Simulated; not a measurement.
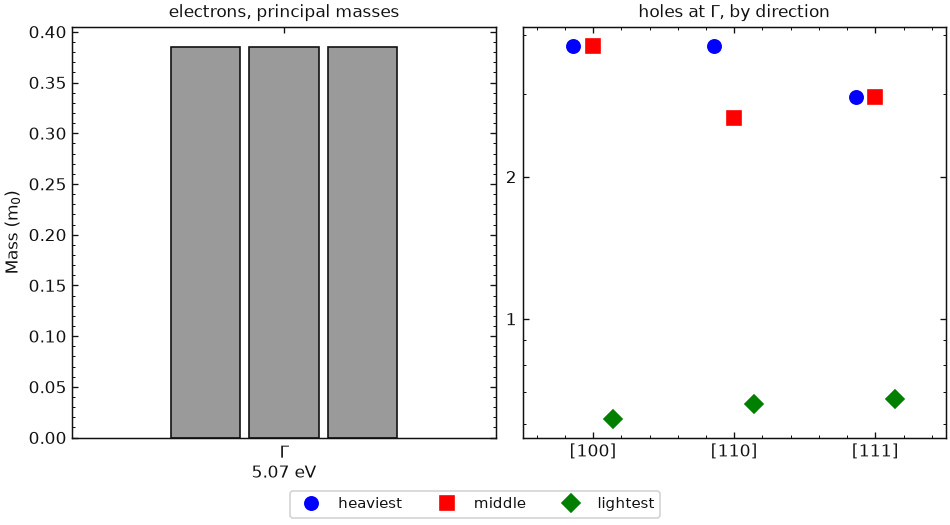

Effective masses at the band extrema of rocksalt KBr, space group Fm-3m (No. 225), 2 atoms in the primitive cell, in a cell relaxed beforehand (cubic a = 6.604 Å), in units of the free-electron mass, from finite differences of the levels. Left, the three principal masses of each conduction valley, with its energy above the valence top; right, the masses of the bands that meet at the valence top.

Method: r2SCAN, built-in PAW set, no spin polarisation, no spin-orbit coupling, 6×6×6 k mesh, 500 eV cutoff, fixed occupations.

> What are the masses of the lowest valley?

It lies at Γ, 5.07 eV above the valence top, and is isotropic with m* = 0.385.

> How do the hole masses depend on direction?

Along [100] 3.79, 3.79 and 0.614; along [110] 3.79, 2.66 and 0.659; along [111] 2.95, 2.95 and 0.676.

Spin-orbit coupling is left out, which matters for Br. The PAW data sets were made with another functional. LDA, GGA and most meta-GGA functionals understate gaps. Without spin-orbit coupling the bands that meet at the top aren't the heavy and light holes of experiment. An understated gap makes light masses too light.

A run of the calculation behind this (2 atoms in its input) took 3.6 s of wall time on one thread of Intel Xeon Platinum 8375C (Ice Lake), with a peak memory of 0.45 GiB. Launch command: `dft run input.yaml --threads 1 --pin off --max-ram 3072MiB --backend cpu --events-out ev --progress --plain --runs-dir out`. The host was shared with other jobs. The program was a development build.
